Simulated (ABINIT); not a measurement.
**Geometry relaxation of SnAs (part 2 of 2)**

Continued. System: SnAs (Fm-3m, 2 atoms in the cell). Method: Kohn-Sham DFT of a periodic cell, LDA, spin-orbit coupling, JTH PAW LDA v2.0 sp, no spin polarisation (ABINIT 10.8.3); cutoff 408.17 eV, 6×6×6 k-mesh, fermi-dirac of 0.05 eV. The structure derives from an entry of the Crystallography Open Database.

Geometry of the input (Å; fractional positions):
```
0.0000  2.8405  2.8405
2.8405  0.0000  2.8405
2.8405  2.8405  0.0000
Sn 0.0000  0.0000  0.0000
As 0.5000  0.5000  0.5000
```

### What the program printed, continued
```
--- !ResultsGS
iteration_state: {dtset: 1, itime: 2, icycle: 1, }
comment   : Summary of ground state results
lattice_vectors:
- [  0.0000000,   5.3652517,   5.3652517, ]
- [  5.3652517,   0.0000000,   5.3652517, ]
- [  5.3652517,   5.3652517,   0.0000000, ]
lattice_lengths: [   7.58761,    7.58761,    7.58761, ]
lattice_angles: [ 60.000,  60.000,  60.000, ] # degrees, (23, 13, 12)
lattice_volume:   3.0888747E+02
convergence: {deltae:  1.395E-11, res2:  5.468E-11, residm:  3.468E-08, diffor: null, }
etotal    :  -1.01965909E+01
entropy   :   0.00000000E+00
fermie    :   4.65422829E-02
cartesian_stress_tensor: # hartree/bohr^3
- [  1.20084714E-05,   0.00000000E+00,   0.00000000E+00, ]
- [  0.00000000E+00,   1.20084714E-05,   0.00000000E+00, ]
- [  0.00000000E+00,   0.00000000E+00,   1.20084714E-05, ]
pressure_GPa:  -3.5330E-01
xred      :
- [  4.5631E-33,  -1.3689E-32,   4.5631E-33, Sn]
- [  5.0000E-01,   5.0000E-01,   5.0000E-01, As]
cartesian_forces: # hartree/bohr
- [  9.80209883E-32,  -9.80209883E-32,   9.80209883E-32, ]
- [ -9.80209883E-32,   9.80209883E-32,  -9.80209883E-32, ]
force_length_stats: {min:   1.69777332E-31, max:   1.69777332E-31, mean:   1.69777332E-31, }
...

 Integrated electronic density in atomic spheres:
 ------------------------------------------------
 Atom  Sphere_radius  Integrated_density
    1        2.70162          2.46424423
    2        2.10392          2.68272927

---OUTPUT-----------------------------------------------------------------------

 Cartesian coordinates (xcart) [bohr]
 -4.89645710683420E-32  4.89645710683420E-32 -4.89645710683420E-32
  5.36525165801590E+00  5.36525165801590E+00  5.36525165801590E+00
 Reduced coordinates (xred)
  4.56311969963114E-33 -1.36893590988934E-32  4.56311969963114E-33
  5.00000000000000E-01  5.00000000000000E-01  5.00000000000000E-01
 Cartesian forces (fcart) [Ha/bohr]; max,rms= 9.80210E-32 9.80210E-32 (free atoms)
  9.80209883280338E-32 -9.80209883280338E-32  9.80209883280338E-32
 -9.80209883280338E-32  9.80209883280338E-32 -9.80209883280338E-32
 Gradient of E wrt nuclear positions in reduced coordinates (gred)
 -3.27534751427111E-47 -1.05181454029468E-30 -3.27534751427111E-47
  3.27534751427111E-47  1.05181454029468E-30  3.27534751427111E-47
 Scale of Primitive Cell (acell) [bohr]
  7.58761166031083E+00  7.58761166031083E+00  7.58761166031083E+00
 Real space primitive translations (rprimd) [bohr]
  0.00000000000000E+00  5.36525165801590E+00  5.36525165801590E+00
  5.36525165801590E+00  0.00000000000000E+00  5.36525165801590E+00
  5.36525165801590E+00  5.36525165801590E+00  0.00000000000000E+00
 Unitary Cell Volume (ucvol) [Bohr^3]=  3.08887467464450E+02
 Angles (23,13,12)= [degrees]
  6.00000000000000E+01  6.00000000000000E+01  6.00000000000000E+01
 Lengths [Bohr]
  7.58761166031083E+00  7.58761166031083E+00  7.58761166031083E+00
 Stress tensor in cartesian coordinates (strten) [Ha/bohr^3]
  1.20084713584696E-05  0.00000000000000E+00  0.00000000000000E+00
  0.00000000000000E+00  1.20084713584687E-05  0.00000000000000E+00
  0.00000000000000E+00  0.00000000000000E+00  1.20084713584705E-05
 Total energy (etotal) [Ha]= -1.01965909428735E+01

 Difference of energy with previous step (new-old):
           Absolute (Ha)=-6.00460E-06
           Relative     =-5.88884E-07

--- Iteration: ( 3/50) Internal Cycle: (1/1)
--------------------------------------------------------------------------------

---SELF-CONSISTENT-FIELD CONVERGENCE--------------------------------------------

--- !BeginCycle
iteration_state: {dtset: 1, itime: 3, icycle: 1, }
solver: {iscf: 17, nstep: 80, nline: 4, wfoptalg: 10, }
tolerances: {tolvrs: 1.00E-10, }
...

     iter   Etot(hartree)      deltaE(h)  residm     nres2
 ETOT  1  -10.196594155991    -1.020E+01 8.933E-05 2.952E-03
 ETOT  2  -10.196599905199    -5.749E-06 1.770E-06 1.629E-04
 ETOT  3  -10.196599254168     6.510E-07 2.544E-06 2.559E-05
 ETOT  4  -10.196599119868     1.343E-07 6.351E-07 5.721E-07
 ETOT  5  -10.196599117360     2.508E-09 9.938E-07 4.399E-08
 ETOT  6  -10.196599117221     1.396E-10 1.499E-07 6.019E-10
 ETOT  7  -10.196599117218     2.645E-12 2.682E-07 2.914E-11

 At SCF step    7       nres2   =  2.91E-11 < tolvrs=  1.00E-10 =>converged.

 Cartesian components of stress tensor (hartree/bohr^3)
  sigma(1 1)= -1.59313987E-07  sigma(3 2)=  0.00000000E+00
  sigma(2 2)= -1.59313987E-07  sigma(3 1)=  0.00000000E+00
  sigma(3 3)= -1.59313987E-07  sigma(2 1)=  0.00000000E+00

--- !ResultsGS
iteration_state: {dtset: 1, itime: 3, icycle: 1, }
comment   : Summary of ground state results
lattice_vectors:
- [  0.0000000,   5.3569394,   5.3569394, ]
- [  5.3569394,   0.0000000,   5.3569394, ]
- [  5.3569394,   5.3569394,   0.0000000, ]
lattice_lengths: [   7.57586,    7.57586,    7.57586, ]
lattice_angles: [ 60.000,  60.000,  60.000, ] # degrees, (23, 13, 12)
lattice_volume:   3.0745403E+02
convergence: {deltae:  2.645E-12, res2:  2.914E-11, residm:  2.682E-07, diffor: null, }
etotal    :  -1.01965991E+01
entropy   :   0.00000000E+00
fermie    :   4.77573019E-02
cartesian_stress_tensor: # hartree/bohr^3
- [ -1.59313987E-07,   0.00000000E+00,   0.00000000E+00, ]
- [  0.00000000E+00,  -1.59313987E-07,   0.00000000E+00, ]
- [  0.00000000E+00,   0.00000000E+00,  -1.59313987E-07, ]
pressure_GPa:   4.6872E-03
xred      :
- [ -3.4721E-32,   1.0416E-31,  -3.4721E-32, Sn]
- [  5.0000E-01,   5.0000E-01,   5.0000E-01, As]
cartesian_forces: # hartree/bohr
- [ -9.81730857E-32,   2.72485050E-48,   9.81730857E-32, ]
- [  9.81730857E-32,  -2.72485050E-48,  -9.81730857E-32, ]
force_length_stats: {min:   1.38837709E-31, max:   1.38837709E-31, mean:   1.38837709E-31, }
...

 Integrated electronic density in atomic spheres:
 ------------------------------------------------
 Atom  Sphere_radius  Integrated_density
    1        2.70162          2.47537741
    2        2.10392          2.67646705

---OUTPUT-----------------------------------------------------------------------

 Cartesian coordinates (xcart) [bohr]
  3.71998681277765E-31 -3.71998681277765E-31  3.71998681277765E-31
  5.35693939487950E+00  5.35693939487950E+00  5.35693939487950E+00
 Reduced coordinates (xred)
 -3.47211956171601E-32  1.04163586851480E-31 -3.47211956171601E-32
  5.00000000000000E-01  5.00000000000000E-01  5.00000000000000E-01
 Cartesian forces (fcart) [Ha/bohr]; max,rms= 9.81731E-32 8.01580E-32 (free atoms)
 -9.81730856709031E-32  2.72485050275837E-48  9.81730856709031E-32
  9.81730856709031E-32 -2.72485050275837E-48 -9.81730856709031E-32
 Gradient of E wrt nuclear positions in reduced coordinates (gred)
 -5.25907270147341E-31 -8.30175327584187E-48  5.25907270147341E-31
  5.25907270147341E-31  8.30175327584187E-48 -5.25907270147341E-31
 Scale of Primitive Cell (acell) [bohr]
  7.57585634504932E+00  7.57585634504932E+00  7.57585634504932E+00
 Real space primitive translations (rprimd) [bohr]
  0.00000000000000E+00  5.35693939487950E+00  5.35693939487950E+00
  5.35693939487950E+00  0.00000000000000E+00  5.35693939487950E+00
  5.35693939487950E+00  5.35693939487950E+00  0.00000000000000E+00
 Unitary Cell Volume (ucvol) [Bohr^3]=  3.07454033429929E+02
 Angles (23,13,12)= [degrees]
  6.00000000000000E+01  6.00000000000000E+01  6.00000000000000E+01
 Lengths [Bohr]
  7.57585634504932E+00  7.57585634504932E+00  7.57585634504932E+00
 Stress tensor in cartesian coordinates (strten) [Ha/bohr^3]
 -1.59313987118000E-07  0.00000000000000E+00  0.00000000000000E+00
  0.00000000000000E+00 -1.59313987118867E-07  0.00000000000000E+00
  0.00000000000000E+00  0.00000000000000E+00 -1.59313987118867E-07
 Total energy (etotal) [Ha]= -1.01965991172181E+01

 Difference of energy with previous step (new-old):
           Absolute (Ha)=-8.17434E-06
           Relative     =-8.01674E-07

 At Broyd/MD step   3, gradients are converged :
  max grad (force/stress) = 1.5931E-05 < tolmxf= 2.0000E-05 ha/bohr (free atoms)

================================================================================

 ----iterations are completed or convergence reached----

 Mean square residual over all n,k,spin=   94.135E-11; max=  26.819E-08
 reduced coordinates (array xred) for    2 atoms
      -0.000000000000      0.000000000000     -0.000000000000
       0.500000000000      0.500000000000      0.500000000000
 rms dE/dt=  6.0727E-31; max dE/dt=  1.0518E-30; dE/dt below (all hartree)
    1       0.000000000000      0.000000000000      0.000000000000
    2       0.000000000000      0.000000000000     -0.000000000000

 cartesian coordinates (angstrom) at end:
    1      0.00000000000000    -0.00000000000000     0.00000000000000
    2      2.83477024603560     2.83477024603560     2.83477024603560

 cartesian forces (hartree/bohr) at end:
    1     -0.00000000000000     0.00000000000000     0.00000000000000
    2      0.00000000000000    -0.00000000000000    -0.00000000000000
 frms,max,avg= 8.0157989E-32 9.8173086E-32   0.000E+00  0.000E+00  0.000E+00 h/b

 cartesian forces (eV/Angstrom) at end:
    1     -0.00000000000000     0.00000000000000     0.00000000000000
    2      0.00000000000000    -0.00000000000000    -0.00000000000000
 frms,max,avg= 4.1218895E-30 5.0482630E-30   0.000E+00  0.000E+00  0.000E+00 e/A
 length scales=  7.575856345049  7.575856345049  7.575856345049 bohr
              =  4.008970528155  4.008970528155  4.008970528155 angstroms
 Fermi (or HOMO) energy (hartree) =   0.04776   Average Vxc (hartree)=  -0.39220
 Eigenvalues (hartree) for nkpt=  17  k points:
 kpt#   1, nband= 18, wtk=  0.00463, kpt=  0.0000  0.0000  0.0000 (reduced coord)
  -0.43523   -0.43523   -0.03822   -0.03822    0.00698    0.00698    0.02401    0.02401
   0.02401    0.02401    0.24517    0.24517    0.27497    0.27497    0.27497    0.27497
   0.28417    0.28417
      occupation numbers for kpt#   1
   1.00000    1.00000    1.00000    1.00000    1.00000    1.00000    1.00000    1.00000
   1.00000    1.00000    0.00000    0.00000    0.00000    0.00000    0.00000    0.00000
   0.00000    0.00000
 prteigrs : prtvol=0 or 1, do not print more k-points.

--- !EnergyTerms
iteration_state     : {dtset: 1, itime: 3, icycle: 1, }
comment             : Components of total free energy in Hartree
kinetic             :  3.47928942509213E+00
hartree             :  4.75879872042071E-01
xc                  : -1.07202014917239E+01
Ewald energy        : -1.08069479306557E+01
psp_core            :  1.84057589099398E+00
local_psp           : -1.44152519801681E+00
PAW spherical_terms :  6.97662262698262E+00
internal            : -1.01963068052856E+01
'-kT*entropy'       : -2.91702685947863E-04
total_energy        : -1.01965985079715E+01
total_energy_eV     : -2.77463580395607E+02
...

--- !EnergyTermsDC
iteration_state     : {dtset: 1, itime: 3, icycle: 1, }
comment             : '"Double-counting" decomposition of free energy'
band_energy         : -1.30063500954357E+00
Ewald energy        : -1.08069479306557E+01
psp_core            :  1.84057589099398E+00
xc_dc               : -6.44982722366297E+00
PAW spherical_terms :  6.52052685833608E+00
internal            : -1.01963074145321E+01
'-kT*entropy'       : -2.91702685947863E-04
total_energy_dc     : -1.01965991172181E+01
total_energy_dc_eV  : -2.77463596974050E+02
...

--- !EnergyTermsWithPAWCore
iteration_state     : {dtset: 1, itime: 3, icycle: 1, }
comment             : 'Components of total free energy, including PAW core contributions'
Total energy        : -8.42999090331639E+03
Total energy DC     : -8.42999090392563E+03
Total energy (eV)   : -2.29391738520249E+05
Total energy DC (eV): -2.29391738536827E+05
...

 Cartesian components of stress tensor (hartree/bohr^3)
  sigma(1 1)= -1.59313987E-07  sigma(3 2)=  0.00000000E+00
  sigma(2 2)= -1.59313987E-07  sigma(3 1)=  0.00000000E+00
  sigma(3 3)= -1.59313987E-07  sigma(2 1)=  0.00000000E+00

-Cartesian components of stress tensor (GPa)         [Pressure=  4.6872E-03 GPa]
- sigma(1 1)= -4.68717933E-03  sigma(3 2)=  0.00000000E+00
- sigma(2 2)= -4.68717933E-03  sigma(3 1)=  0.00000000E+00
- sigma(3 3)= -4.68717933E-03  sigma(2 1)=  0.00000000E+00

== END DATASET(S) ==============================================================
================================================================================

 -outvars: echo values of variables after computation  --------
            acell      7.5758563450E+00  7.5758563450E+00  7.5758563450E+00 Bohr
           etotal     -1.0196599117E+01
            fcart     -9.8173085671E-32  2.7248505028E-48  9.8173085671E-32
                       9.8173085671E-32 -2.7248505028E-48 -9.8173085671E-32
            rprim      0.0000000000E+00  7.0710678119E-01  7.0710678119E-01
                       7.0710678119E-01  0.0000000000E+00  7.0710678119E-01
                       7.0710678119E-01  7.0710678119E-01  0.0000000000E+00
           strten     -1.5931398712E-07 -1.5931398712E-07 -1.5931398712E-07
                       0.0000000000E+00  0.0000000000E+00  0.0000000000E+00
           xangst      1.9685322448E-31 -1.9685322448E-31  1.9685322448E-31
                       2.8347702460E+00  2.8347702460E+00  2.8347702460E+00
             xred     -3.4721195617E-32  1.0416358685E-31 -3.4721195617E-32
                       5.0000000000E-01  5.0000000000E-01  5.0000000000E-01
 Calculation completed.
```

### Trajectory as extended XYZ (Å, eV, eV/Å), 3 frames, from step=0 to step=2
```
2
Lattice="0.0000 2.8405 2.8405 2.8405 0.0000 2.8405 2.8405 2.8405 0.0000" Properties=species:S:1:pos:R:3:forces:R:3 step=0 energy=-277.46321
Sn    0.0000    0.0000    0.0000    0.0000   0.0000   0.0000
As    2.8405    2.8405    2.8405    0.0000   0.0000   0.0000
2
Lattice="0.0000 2.8392 2.8392 2.8392 0.0000 2.8392 2.8392 2.8392 0.0000" Properties=species:S:1:pos:R:3:forces:R:3 step=1 energy=-277.46337
Sn    0.0000    0.0000    0.0000    0.0000   0.0000   0.0000
As    2.8392    2.8392    2.8392    0.0000   0.0000   0.0000
2
Lattice="0.0000 2.8348 2.8348 2.8348 0.0000 2.8348 2.8348 2.8348 0.0000" Properties=species:S:1:pos:R:3:forces:R:3 step=2 energy=-277.46360
Sn    0.0000    0.0000    0.0000    0.0000   0.0000   0.0000
As    2.8348    2.8348    2.8348    0.0000   0.0000   0.0000
```

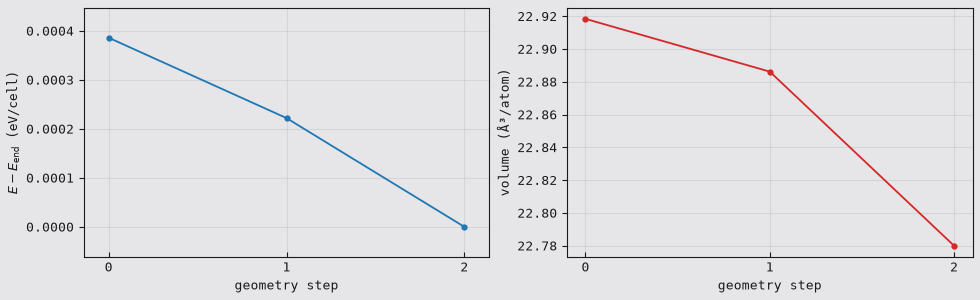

*Progress of the relaxation, step by step (steps are counted from 0).*

No atom moves by more than 0.005 Å relative to the cell. The volume changes by −0.6 %, with a = b = c 5.681 → 5.670 Å (−0.2 %). Among the contacts that change: Sn1–As2 2.841 → 2.835 Å. The space group stays Fm-3m (No. 225). Over 2 geometry steps the energy falls by 0.4 meV per cell of the calculation. All forces vanish by symmetry, so only the cell relaxes. (Atoms are counted from 1 in the order of the input.)

### Summary

| quantity | value |
| --- | --- |
| outcome | converged |
| space group (tolerance 0.01 Å) | Fm-3m (225) |
| electrons treated | 9 |
| free energy | −277.4636 eV |
| Fermi energy | 1.300 eV |
| gap on the k-point mesh | none (metallic) |
| pressure | 0.00 GPa |
| final volume | 45.56 Å³ |
| largest force (length of the vector) at the end | under 0.001 eV/Å |
| final cell | a = 4.009 Å, b = 4.009 Å, c = 4.009 Å, α = 60.00°, β = 60.00°, γ = 60.00° |

Hardware used: one thread of Intel Xeon 6975P-C (Granite Rapids). The host was shared with other jobs.
